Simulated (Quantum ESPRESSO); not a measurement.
## CrSBr: band-structure run (part 1 of 4)

System: CrSBr (Pmmn, 6 atoms in the cell).
Method: Kohn-Sham DFT of a periodic cell, PBEsol, GBRV 1.5 PBEsol, spin-polarised (Quantum ESPRESSO 7.5).

The structure derives from a Materials Project entry.

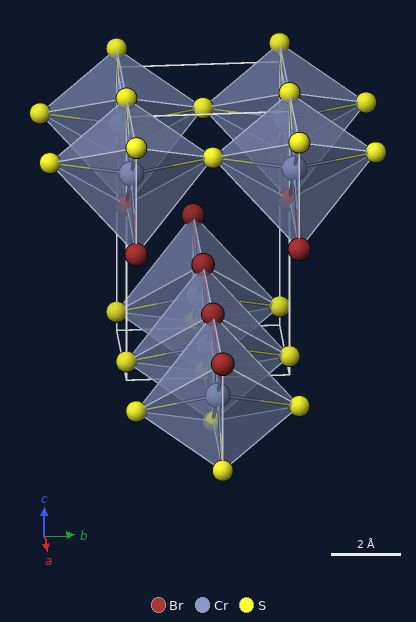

*The input geometry (polyhedral view of the cell of the calculation, repeated 2 × 1 × 1, seen at an oblique angle; polyhedra are completed across the faces of the cell).*

**Results in brief**

```csv
quantity,value
outcome,converged
space group (tolerance 0.01 Å),Pmmn (59)
electrons treated,54
free energy,−6532.7638 eV
Fermi energy of the self-consistent step,5.657 eV
gap on the k-point mesh,0.24 eV
gap on the band path,0.19 eV
net moment of the cell,6.00 μB
integrated absolute moment,6.72 μB
pressure,−2.84 GPa
largest force (length of the vector),0.341 eV/Å
hardware,"2 threads of Intel Xeon (Granite Rapids), 128 GiB of memory available, shared host"
wall time,11 min (CPU time 22 min)
peak memory,0.82 GiB
```

Notes on the run: eigenvalues not converged; negative rho. Semilocal DFT without U tends to delocalise the d electrons of such compounds and to underestimate the gap.

**Input**
```
&CONTROL
  calculation = 'scf'
  prefix = 'pwscf'
  outdir = './tmp'
  pseudo_dir = './pseudo'
  tprnfor = .true.
  tstress = .true.
  disk_io = 'low'
/
&SYSTEM
  ibrav = 0
  celldm(1) = 8
  nat = 6
  ntyp = 3
  ecutwfc = 45
  ecutrho = 360
  nbnd = 40
  occupations = 'smearing'
  smearing = 'fd'
  degauss = 0.00367493
  nspin = 2
  starting_magnetization(1) = 0
  starting_magnetization(2) = 0.2143
  starting_magnetization(3) = 0
/
&ELECTRONS
  conv_thr = 1.2d-09
  electron_maxstep = 120
  mixing_beta = 0.3
/
ATOMIC_SPECIES
Br    79.9040 br_pbesol_v1.4.uspp.F.UPF
Cr    51.9961 cr_pbesol_v1.5.uspp.F.UPF
S     32.0600 s_pbesol_v1.4.uspp.F.UPF
CELL_PARAMETERS alat
  0.8363115576062   0.0000000000000   0.0000000000000
  0.0000000000000   1.1233174237334   0.0000000000000
  0.0000000000000   0.0000000000000   1.9828051400013
ATOMIC_POSITIONS crystal
Br     0.5000000000    0.5000000000    0.3340421400
Br     0.0000000000    0.0000000000    0.6659578600
Cr     0.0000000000    0.5000000000    0.1212566000
Cr     0.5000000000    0.0000000000    0.8787434000
S      0.0000000000    0.0000000000    0.0704985700
S      0.5000000000    0.5000000000    0.9295014300
K_POINTS automatic
8 6 3 0 0 0
```

**File bands.in**
```
&CONTROL
  calculation = 'bands'
  prefix = 'pwscf'
  outdir = './tmp'
  pseudo_dir = './pseudo'
  disk_io = 'low'
  verbosity = 'high'
/
&SYSTEM
  ibrav = 0
  celldm(1) = 8
  nat = 6
  ntyp = 3
  ecutwfc = 45
  ecutrho = 360
  nbnd = 40
  occupations = 'smearing'
  smearing = 'fd'
  degauss = 0.00367493
  nspin = 2
  starting_magnetization(1) = 0
  starting_magnetization(2) = 0.2143
  starting_magnetization(3) = 0
/
&ELECTRONS
  conv_thr = 1d-08
  electron_maxstep = 120
  mixing_beta = 0.3
  diago_full_acc = .true.
  startingwfc = 'random'
/
ATOMIC_SPECIES
Br    79.9040 br_pbesol_v1.4.uspp.F.UPF
Cr    51.9961 cr_pbesol_v1.5.uspp.F.UPF
S     32.0600 s_pbesol_v1.4.uspp.F.UPF
CELL_PARAMETERS alat
  0.8363115576062   0.0000000000000   0.0000000000000
  0.0000000000000   1.1233174237334   0.0000000000000
  0.0000000000000   0.0000000000000   1.9828051400013
ATOMIC_POSITIONS crystal
Br     0.5000000000    0.5000000000    0.3340421400
Br     0.0000000000    0.0000000000    0.6659578600
Cr     0.0000000000    0.5000000000    0.1212566000
Cr     0.5000000000    0.0000000000    0.8787434000
S      0.0000000000    0.0000000000    0.0704985700
S      0.5000000000    0.5000000000    0.9295014300
K_POINTS crystal
60
 0.0000000000  0.0000000000  0.0000000000 1
 0.0833333333  0.0000000000  0.0000000000 1
 0.1666666667  0.0000000000  0.0000000000 1
 0.2500000000  0.0000000000  0.0000000000 1
 0.3333333333  0.0000000000  0.0000000000 1
 0.4166666667  0.0000000000  0.0000000000 1
 0.5000000000  0.0000000000  0.0000000000 1
 0.5000000000  0.1250000000  0.0000000000 1
 0.5000000000  0.2500000000  0.0000000000 1
 0.5000000000  0.3750000000  0.0000000000 1
 0.5000000000  0.5000000000  0.0000000000 1
 0.4166666667  0.5000000000  0.0000000000 1
 0.3333333333  0.5000000000  0.0000000000 1
 0.2500000000  0.5000000000  0.0000000000 1
 0.1666666667  0.5000000000  0.0000000000 1
 0.0833333333  0.5000000000  0.0000000000 1
 0.0000000000  0.5000000000  0.0000000000 1
 0.0000000000  0.4000000000  0.0000000000 1
 0.0000000000  0.3000000000  0.0000000000 1
 0.0000000000  0.2000000000  0.0000000000 1
 0.0000000000  0.1000000000  0.0000000000 1
 0.0000000000  0.0000000000  0.0000000000 1
 0.0000000000  0.0000000000  0.2500000000 1
 0.0000000000  0.0000000000  0.5000000000 1
 0.0714285714  0.0000000000  0.5000000000 1
 0.1428571429  0.0000000000  0.5000000000 1
 0.2142857143  0.0000000000  0.5000000000 1
 0.2857142857  0.0000000000  0.5000000000 1
 0.3571428571  0.0000000000  0.5000000000 1
 0.4285714286  0.0000000000  0.5000000000 1
 0.5000000000  0.0000000000  0.5000000000 1
 0.5000000000  0.1000000000  0.5000000000 1
 0.5000000000  0.2000000000  0.5000000000 1
 0.5000000000  0.3000000000  0.5000000000 1
 0.5000000000  0.4000000000  0.5000000000 1
 0.5000000000  0.5000000000  0.5000000000 1
 0.4285714286  0.5000000000  0.5000000000 1
 0.3571428571  0.5000000000  0.5000000000 1
 0.2857142857  0.5000000000  0.5000000000 1
 0.2142857143  0.5000000000  0.5000000000 1
 0.1428571429  0.5000000000  0.5000000000 1
 0.0714285714  0.5000000000  0.5000000000 1
 0.0000000000  0.5000000000  0.5000000000 1
 0.0000000000  0.4166666667  0.5000000000 1
 0.0000000000  0.3333333333  0.5000000000 1
 0.0000000000  0.2500000000  0.5000000000 1
 0.0000000000  0.1666666667  0.5000000000 1
 0.0000000000  0.0833333333  0.5000000000 1
 0.0000000000  0.0000000000  0.5000000000 1
 0.0000000000  0.5000000000  0.0000000000 1
 0.0000000000  0.5000000000  0.1666666667 1
 0.0000000000  0.5000000000  0.3333333333 1
 0.0000000000  0.5000000000  0.5000000000 1
 0.5000000000  0.0000000000  0.5000000000 1
 0.5000000000  0.0000000000  0.2500000000 1
 0.5000000000  0.0000000000  0.0000000000 1
 0.5000000000  0.5000000000  0.0000000000 1
 0.5000000000  0.5000000000  0.1666666667 1
 0.5000000000  0.5000000000  0.3333333333 1
 0.5000000000  0.5000000000  0.5000000000 1
```

Command:
```bash
OMP_NUM_THREADS=1 mpirun -n 2 pw.x -nk 2 -in pw.in > pw.out
OMP_NUM_THREADS=1 mpirun -n 2 pw.x -nk 2 -in bands.in > bands.out
```

**The program's output**
```
This program is part of the open-source Quantum ESPRESSO suite
     for quantum simulation of materials; please cite
         "P. Giannozzi et al., J. Phys.:Condens. Matter 21 395502 (2009);
         "P. Giannozzi et al., J. Phys.:Condens. Matter 29 465901 (2017);
         "P. Giannozzi et al., J. Chem. Phys. 152 154105 (2020);
          URL
     in publications or presentations arising from this work. More details at

     Message from routine setup:
     using ibrav=0 with symmetry is DISCOURAGED, use correct ibrav instead

     K-points division:     npool     =       2
     Subspace diagonalization in iterative solution of the eigenvalue problem:
     a serial algorithm will be used

     G-vector sticks info
     --------------------
     sticks:   dense  smooth     PW     G-vecs:    dense   smooth      PW
     Sum        1723     855    255               109957    38893    6295

     Using Slab Decomposition

     bravais-lattice index     =            0
     lattice parameter (alat)  =       8.0000  a.u.
     unit-cell volume          =     953.7193 (a.u.)^3
     number of atoms/cell      =            6
     number of atomic types    =            3
     number of electrons       =        54.00
     number of Kohn-Sham states=           40
     kinetic-energy cutoff     =      45.0000  Ry
     charge density cutoff     =     360.0000  Ry
     scf convergence threshold =      1.2E-09
     mixing beta               =       0.3000
     number of iterations used =            8  plain     mixing
     Exchange-correlation= SLA  PW   PSX  PSC
                           (   1   4  10   8   0   0   0)

     celldm(1)=   8.000000  celldm(2)=   0.000000  celldm(3)=   0.000000
     celldm(4)=   0.000000  celldm(5)=   0.000000  celldm(6)=   0.000000

     crystal axes: (cart. coord. in units of alat)
               a(1) = (   0.836312   0.000000   0.000000 )
               a(2) = (   0.000000   1.123317   0.000000 )
               a(3) = (   0.000000   0.000000   1.982805 )

     reciprocal axes: (cart. coord. in units 2 pi/alat)
               b(1) = (  1.195727  0.000000  0.000000 )
               b(2) = (  0.000000  0.890220  0.000000 )
               b(3) = (  0.000000  0.000000  0.504336 )

     PseudoPot. # 1 for Br read from file:
     br_pbesol_v1.4.uspp.F.UPF
     Pseudo is Ultrasoft + core correction, Zval =  7.0
     Generated by new atomic code, or converted to UPF format
     Using radial grid of  879 points,  6 beta functions with:
                l(1) =   0
                l(2) =   0
                l(3) =   1
                l(4) =   1
                l(5) =   2
                l(6) =   2
     Q(r) pseudized with  8 coefficients,  rinner =    1.200   1.200   1.200
                                                       1.200   1.200

     PseudoPot. # 2 for Cr read from file:
     cr_pbesol_v1.5.uspp.F.UPF
     Pseudo is Ultrasoft + core correction, Zval = 14.0
     Generated by new atomic code, or converted to UPF format
     Using radial grid of  857 points,  6 beta functions with:
                l(1) =   0
                l(2) =   0
                l(3) =   1
                l(4) =   1
                l(5) =   2
                l(6) =   2
     Q(r) pseudized with  8 coefficients,  rinner =    0.950   0.950   0.950
                                                       0.950   0.950

     PseudoPot. # 3 for S  read from file:
     s_pbesol_v1.4.uspp.F.UPF
     Pseudo is Ultrasoft + core correction, Zval =  6.0
     Generated by new atomic code, or converted to UPF format
     Using radial grid of  907 points,  6 beta functions with:
                l(1) =   0
                l(2) =   0
                l(3) =   1
                l(4) =   1
                l(5) =   2
                l(6) =   2
     Q(r) pseudized with  8 coefficients,  rinner =    1.300   1.300   1.300
                                                       1.300   1.300

     atomic species   valence    mass     pseudopotential
     Br                7.00    79.90400     Br( 1.00)
     Cr               14.00    51.99610     Cr( 1.00)
     S                 6.00    32.06000     S ( 1.00)

     Starting magnetic structure
     atomic species   magnetization
     Br              0.000
     Cr              0.214
     S               0.000

      8 Sym. Ops., with inversion, found ( 4 have fractional translation)

   Cartesian axes

     site n.     atom                  positions (alat units)
         1        Br     tau(   1) = (   0.4181558   0.5616587   0.6623405  )
         2        Br     tau(   2) = (   0.0000000   0.0000000   1.3204647  )
         3        Cr     tau(   3) = (   0.0000000   0.5616587   0.2404282  )
         4        Cr     tau(   4) = (   0.4181558   0.0000000   1.7423769  )
         5        S      tau(   5) = (   0.0000000   0.0000000   0.1397849  )
         6        S      tau(   6) = (   0.4181558   0.5616587   1.8430202  )

     number of k points=    40  Fermi-Dirac smearing, width (Ry)=  0.0037
                       cart. coord. in units 2pi/alat
        k(    1) = (   0.0000000   0.0000000   0.0000000), wk =   0.0069444
        k(    2) = (   0.0000000   0.0000000   0.1681120), wk =   0.0138889
        k(    3) = (   0.0000000   0.1483701   0.0000000), wk =   0.0138889
        k(    4) = (   0.0000000   0.1483701   0.1681120), wk =   0.0277778
        k(    5) = (   0.0000000   0.2967401   0.0000000), wk =   0.0138889
        k(    6) = (   0.0000000   0.2967401   0.1681120), wk =   0.0277778
        k(    7) = (   0.0000000  -0.4451102   0.0000000), wk =   0.0069444
        k(    8) = (   0.0000000  -0.4451102   0.1681120), wk =   0.0138889
        k(    9) = (   0.1494658   0.0000000   0.0000000), wk =   0.0138889
        k(   10) = (   0.1494658   0.0000000   0.1681120), wk =   0.0277778
        k(   11) = (   0.1494658   0.1483701   0.0000000), wk =   0.0277778
        k(   12) = (   0.1494658   0.1483701   0.1681120), wk =   0.0555556
        k(   13) = (   0.1494658   0.2967401   0.0000000), wk =   0.0277778
        k(   14) = (   0.1494658   0.2967401   0.1681120), wk =   0.0555556
        k(   15) = (   0.1494658  -0.4451102   0.0000000), wk =   0.0138889
        k(   16) = (   0.1494658  -0.4451102   0.1681120), wk =   0.0277778
        k(   17) = (   0.2989317   0.0000000   0.0000000), wk =   0.0138889
        k(   18) = (   0.2989317   0.0000000   0.1681120), wk =   0.0277778
        k(   19) = (   0.2989317   0.1483701   0.0000000), wk =   0.0277778
        k(   20) = (   0.2989317   0.1483701   0.1681120), wk =   0.0555556
        k(   21) = (   0.2989317   0.2967401   0.0000000), wk =   0.0277778
        k(   22) = (   0.2989317   0.2967401   0.1681120), wk =   0.0555556
        k(   23) = (   0.2989317  -0.4451102   0.0000000), wk =   0.0138889
        k(   24) = (   0.2989317  -0.4451102   0.1681120), wk =   0.0277778
        k(   25) = (   0.4483975   0.0000000   0.0000000), wk =   0.0138889
        k(   26) = (   0.4483975   0.0000000   0.1681120), wk =   0.0277778
        k(   27) = (   0.4483975   0.1483701   0.0000000), wk =   0.0277778
        k(   28) = (   0.4483975   0.1483701   0.1681120), wk =   0.0555556
        k(   29) = (   0.4483975   0.2967401   0.0000000), wk =   0.0277778
        k(   30) = (   0.4483975   0.2967401   0.1681120), wk =   0.0555556
        k(   31) = (   0.4483975  -0.4451102   0.0000000), wk =   0.0138889
        k(   32) = (   0.4483975  -0.4451102   0.1681120), wk =   0.0277778
        k(   33) = (  -0.5978633   0.0000000   0.0000000), wk =   0.0069444
        k(   34) = (  -0.5978633   0.0000000   0.1681120), wk =   0.0138889
        k(   35) = (  -0.5978633   0.1483701   0.0000000), wk =   0.0138889
        k(   36) = (  -0.5978633   0.1483701   0.1681120), wk =   0.0277778
        k(   37) = (  -0.5978633   0.2967401   0.0000000), wk =   0.0138889
        k(   38) = (  -0.5978633   0.2967401   0.1681120), wk =   0.0277778
        k(   39) = (  -0.5978633  -0.4451102   0.0000000), wk =   0.0069444
        k(   40) = (  -0.5978633  -0.4451102   0.1681120), wk =   0.0138889

     Dense  grid:   109957 G-vectors     FFT dimensions: (  48,  60,  96)

     Smooth grid:    38893 G-vectors     FFT dimensions: (  30,  40,  72)

     Check: negative core charge=   -0.000003
     Generating pointlists ...
     new r_m :   0.2450 (alat units)  1.9603 (a.u.) for type    1
     new r_m :   0.2331 (alat units)  1.8651 (a.u.) for type    2
     new r_m :   0.2331 (alat units)  1.8651 (a.u.) for type    3

     Initial potential from superposition of free atoms

     starting charge      51.9999, renormalised to      54.0000

     negative rho (up, down):  9.998E-04 6.410E-04
     Starting wfcs are   36 randomized atomic wfcs +    4 random wfcs

     Self-consistent Calculation

     iteration #  1     ecut=    45.00 Ry     beta= 0.30
     Davidson diagonalization with overlap
     ethr =  1.00E-02,  avg # of iterations =  5.3

     negative rho (up, down):  4.916E-04 1.626E-03

     total energy              =    -479.90020191 Ry
     estimated scf accuracy    <       1.15223152 Ry

     total magnetization       =     5.97 Bohr mag/cell
     absolute magnetization    =     6.19 Bohr mag/cell

     iteration #  2     ecut=    45.00 Ry     beta= 0.30
     Davidson diagonalization with overlap
     ethr =  2.13E-03,  avg # of iterations =  2.0

     negative rho (up, down):  1.042E-04 2.226E-03

     total energy              =    -480.10662840 Ry
     estimated scf accuracy    <       0.14626874 Ry

     total magnetization       =     6.00 Bohr mag/cell
     absolute magnetization    =     6.59 Bohr mag/cell

     iteration #  3     ecut=    45.00 Ry     beta= 0.30
     Davidson diagonalization with overlap
     ethr =  2.71E-04,  avg # of iterations =  9.4

     negative rho (up, down):  0.000E+00 3.342E-03

     total energy              =    -480.13183705 Ry
     estimated scf accuracy    <       0.05184850 Ry

     total magnetization       =     6.00 Bohr mag/cell
     absolute magnetization    =     6.54 Bohr mag/cell

     iteration #  4     ecut=    45.00 Ry     beta= 0.30
     Davidson diagonalization with overlap
     ethr =  9.60E-05,  avg # of iterations =  3.4

     negative rho (up, down):  0.000E+00 5.256E-03

     total energy              =    -480.14437477 Ry
     estimated scf accuracy    <       0.01475843 Ry

     total magnetization       =     6.00 Bohr mag/cell
     absolute magnetization    =     6.62 Bohr mag/cell

     iteration #  5     ecut=    45.00 Ry     beta= 0.30
     Davidson diagonalization with overlap
     c_bands:  2 eigenvalues not converged
     ethr =  2.73E-05,  avg # of iterations =  6.8

     negative rho (up, down):  0.000E+00 7.004E-03

     total energy              =    -480.14844014 Ry
     estimated scf accuracy    <       0.00262242 Ry

     total magnetization       =     6.00 Bohr mag/cell
     absolute magnetization    =     6.66 Bohr mag/cell

     iteration #  6     ecut=    45.00 Ry     beta= 0.30
     Davidson diagonalization with overlap
     ethr =  4.86E-06,  avg # of iterations =  7.8

     negative rho (up, down):  0.000E+00 7.446E-03

     total energy              =    -480.14912769 Ry
     estimated scf accuracy    <       0.00035784 Ry

     total magnetization       =     6.00 Bohr mag/cell
     absolute magnetization    =     6.69 Bohr mag/cell

     iteration #  7     ecut=    45.00 Ry     beta= 0.30
     Davidson diagonalization with overlap
     ethr =  6.63E-07,  avg # of iterations =  5.1

     negative rho (up, down):  0.000E+00 7.374E-03

     total energy              =    -480.14924981 Ry
     estimated scf accuracy    <       0.00007016 Ry

     total magnetization       =     6.00 Bohr mag/cell
     absolute magnetization    =     6.71 Bohr mag/cell

     iteration #  8     ecut=    45.00 Ry     beta= 0.30
     Davidson diagonalization with overlap
     ethr =  1.30E-07,  avg # of iterations =  2.6

     negative rho (up, down):  0.000E+00 7.369E-03

     total energy              =    -480.14927227 Ry
     estimated scf accuracy    <       0.00000498 Ry

     total magnetization       =     6.00 Bohr mag/cell
     absolute magnetization    =     6.71 Bohr mag/cell

     iteration #  9     ecut=    45.00 Ry     beta= 0.30
     Davidson diagonalization with overlap
     ethr =  9.23E-09,  avg # of iterations =  5.6

     negative rho (up, down):  0.000E+00 7.365E-03

     total energy              =    -480.14927894 Ry
     estimated scf accuracy    <       0.00000191 Ry

     total magnetization       =     6.00 Bohr mag/cell
     absolute magnetization    =     6.72 Bohr mag/cell

     iteration # 10     ecut=    45.00 Ry     beta= 0.30
     Davidson diagonalization with overlap
     ethr =  3.53E-09,  avg # of iterations =  3.0

     negative rho (up, down):  0.000E+00 7.358E-03

     total energy              =    -480.14927998 Ry
     estimated scf accuracy    <       0.00000020 Ry

     total magnetization       =     6.00 Bohr mag/cell
     absolute magnetization    =     6.72 Bohr mag/cell

     iteration # 11     ecut=    45.00 Ry     beta= 0.30
     Davidson diagonalization with overlap
     ethr =  3.67E-10,  avg # of iterations =  5.5

     negative rho (up, down):  0.000E+00 7.355E-03

     total energy              =    -480.14928037 Ry
     estimated scf accuracy    <       0.00000008 Ry

     total magnetization       =     6.00 Bohr mag/cell
     absolute magnetization    =     6.72 Bohr mag/cell

     iteration # 12     ecut=    45.00 Ry     beta= 0.30
     Davidson diagonalization with overlap
     ethr =  1.56E-10,  avg # of iterations =  4.6

     negative rho (up, down):  0.000E+00 7.355E-03

     total energy              =    -480.14928048 Ry
     estimated scf accuracy    <       0.00000007 Ry

     total magnetization       =     6.00 Bohr mag/cell
     absolute magnetization    =     6.72 Bohr mag/cell

     iteration # 13     ecut=    45.00 Ry     beta= 0.30
     Davidson diagonalization with overlap
     ethr =  1.21E-10,  avg # of iterations =  3.9

     negative rho (up, down):  0.000E+00 7.354E-03

     total energy              =    -480.14928055 Ry
     estimated scf accuracy    <          7.2E-09 Ry

     total magnetization       =     6.00 Bohr mag/cell
     absolute magnetization    =     6.72 Bohr mag/cell

     iteration # 14     ecut=    45.00 Ry     beta= 0.30
     Davidson diagonalization with overlap
     ethr =  1.34E-11,  avg # of iterations =  4.6

     negative rho (up, down):  0.000E+00 7.354E-03
```
